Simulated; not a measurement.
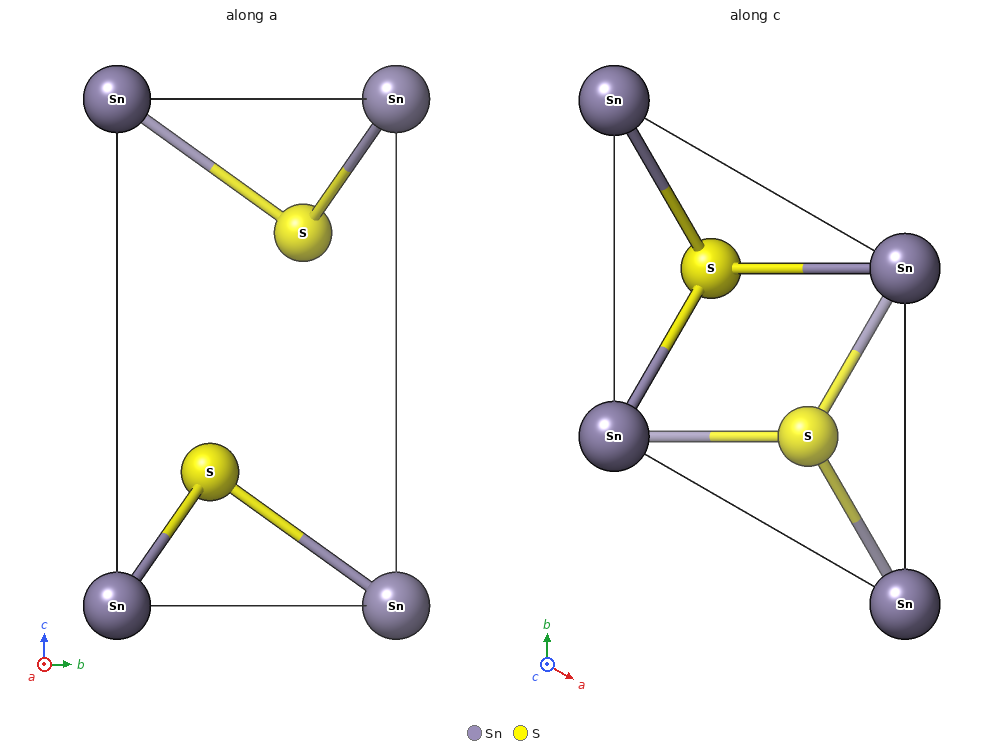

Structure drawing (ball-and-stick), viewed along the a axis and along the c axis. The frame is the conventional unit cell; atoms at its boundary are shown with their periodic copies.

SnS2, space group P-3m1 (No. 164), a = 3.60 Å, b = 3.60 Å, c = 5.66 Å, α = 90.00°, β = 90.00°, γ = 120.00°.

Method: DFT PBE+D3(BJ), scalar-relativistic, plane waves, PAW; plane waves up to 420 eV, Brillouin-zone sampling on a 9×9×6 mesh, Gaussian smearing of 0.05 eV, no spin polarisation.

**How large a gap does the method give, if there is one?**

A semiconductor at this level, with a gap of 1.17 eV on the k-mesh (the true edges may lie between mesh points, so the gap can be somewhat smaller).

**Which way would the volume go on relaxing?**

The computed pressure is 3.3 GPa (compressed: it would expand). The stress isn't hydrostatic: its largest component is 4.0 GPa in size.

Provenance: a measured structure from the Crystallography Open Database. The cell was then strained or its atoms displaced on purpose. It went into a calculation with the program.

The PBE+D3(BJ) single point behind this (3 atoms in its input) took 4.7 s on one thread (processor not recorded). Command: `dft run input.yaml --threads 1 --pin off --max-ram 1228MiB --backend cpu --events-out ev --progress --plain --runs-dir out`. The program was a development build.
